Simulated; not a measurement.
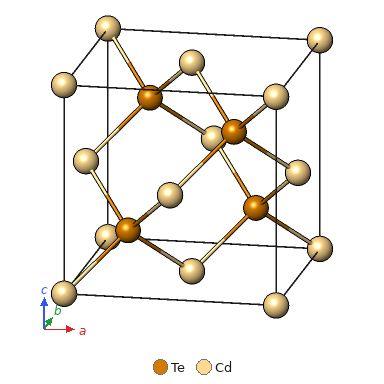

System: CdTe, space group F-43m (No. 216). The picture shows the conventional cell.

Starting cell:
```cif
data_structure
_symmetry_space_group_name_H-M 'P 1'
_symmetry_Int_Tables_number 1
_cell_length_a 4.5326
_cell_length_b 4.5326
_cell_length_c 4.5326
_cell_angle_alpha 60.000
_cell_angle_beta 60.000
_cell_angle_gamma 60.000
_cell_volume 65.84
loop_
_atom_site_label
_atom_site_type_symbol
_atom_site_fract_x
_atom_site_fract_y
_atom_site_fract_z
_atom_site_occupancy
Te1 Te 0.75000 0.75000 0.75000 1
Cd1 Cd 0.00000 0.00000 0.00000 1
```

Computed with an electronic-structure code: plane-wave DFT, no spin polarisation; energies at scaled volumes of the given cell, shape and fractions fixed, counted from the fit's minimum, third-order Birch-Murnaghan fit. Level: r2SCAN50.

k mesh 4×4×4; occupations Fermi–Dirac; smearing width 0.05 eV; potentials built-in PAW; wave cutoff 500 eV; density cutoff 2000 eV.

What does the calculation give for the energy and pressure against volume? The volume takes the values 30.95, 31.61, 32.26, 32.92, 33.58, 34.24, 34.90 Å³/atom.

A third-order Birch–Murnaghan fit gives V0 = 34.54 Å³/atom, B0 = 44.4 GPa and B′ = 4.8. The energy is 64.16 meV/atom at volume 30.95 Å³/atom and 0.53 meV/atom at 34.90 Å³/atom; the lowest computed point is at volume 34.24 Å³/atom (0.31 meV/atom), and no other minimum shows. The pressure falls from 6.33 GPa at volume 30.95 Å³/atom to −0.47 GPa at 34.90 Å³/atom, and changes sign near 34.54 Å³/atom.

```tsv
volume (Å³/atom)	energy (meV/atom)	pressure (GPa)
30.95	64.16	6.33
31.61	41.06	4.88
32.26	23.70	3.57
32.92	11.56	2.40
33.58	3.92	1.34
34.24	0.31	0.39
34.90	0.53	-0.47
```

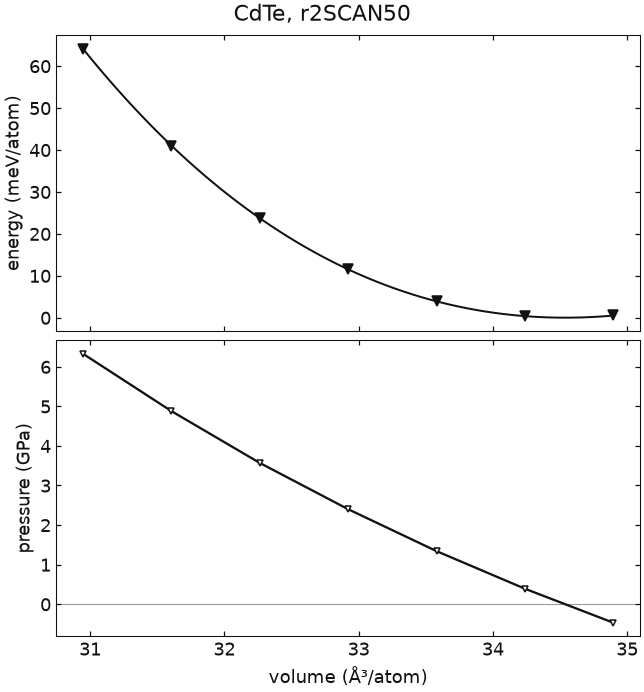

Keep in mind: coarse k mesh.

The r2SCAN50 equation of state behind this (2 atoms in its input) took 3.1 min of wall time on 2 threads of Arm Neoverse V1. The host was shared, so the time is rough. The program was a development build.
